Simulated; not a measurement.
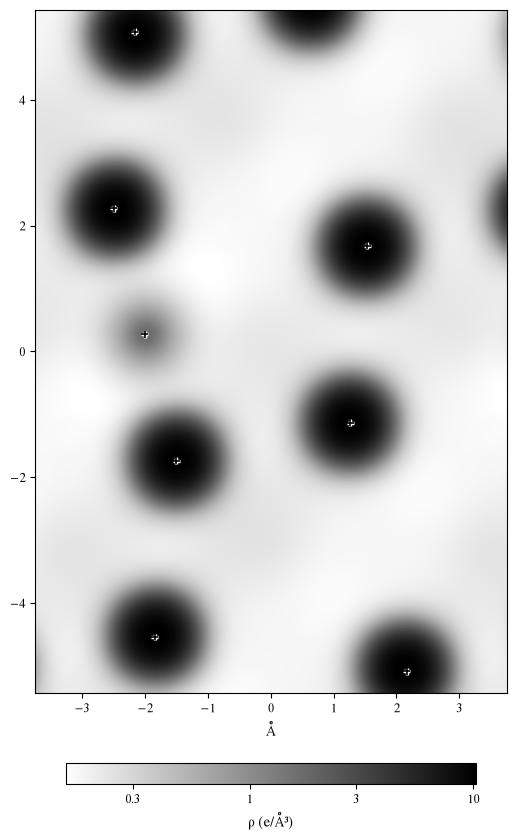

The valence electron density on a plane through atoms (crosses mark nuclei in the plane).

Level of theory: DFT PBEsol, scalar-relativistic, plane waves, PAW.

Candidates:
A. Ti₁₈H (cell with a defect), a = 6.81 Å, b = 6.81 Å, c = 6.81 Å, α = 79.48°, β = 79.48°, γ = 79.48°. Computed without spin polarisation.
B. Al₁₆P₁₆F (cell charge −1, with a compensating background) (cell with a defect), a = 7.72 Å, b = 7.72 Å, c = 12.68 Å, α = 90.00°, β = 90.00°, γ = 120.00°. 
C. Al₄In₅Sb₈ (cell with a defect), a = 8.95 Å, b = 8.95 Å, c = 8.95 Å, α = 90.01°, β = 119.99°, γ = 119.99°. The program warned that a starting moment wasn't kept; spin-polarised, but the moments vanished.

Question: Which system is this?

Answer: Candidate A: Ti₁₈H on the (11̄0) plane of the calculation cell, which holds Ti and H. Ti–H (2.07 Å): ρ is about 0.32 e/Å³ halfway. Ti–Ti (2.83 Å): the density is about 0.2 e/Å³ at the midpoint.

Run times: 3 timed runs behind this (PBEsol relaxation; inputs of 17 to 33 atoms) took 1.7 to 2.5 min of wall time each, on 4 threads of Intel Xeon Platinum 8488C (Sapphire Rapids) or Intel Xeon Platinum 8559C (Emerald Rapids). The hosts were shared, and the program was a development build.
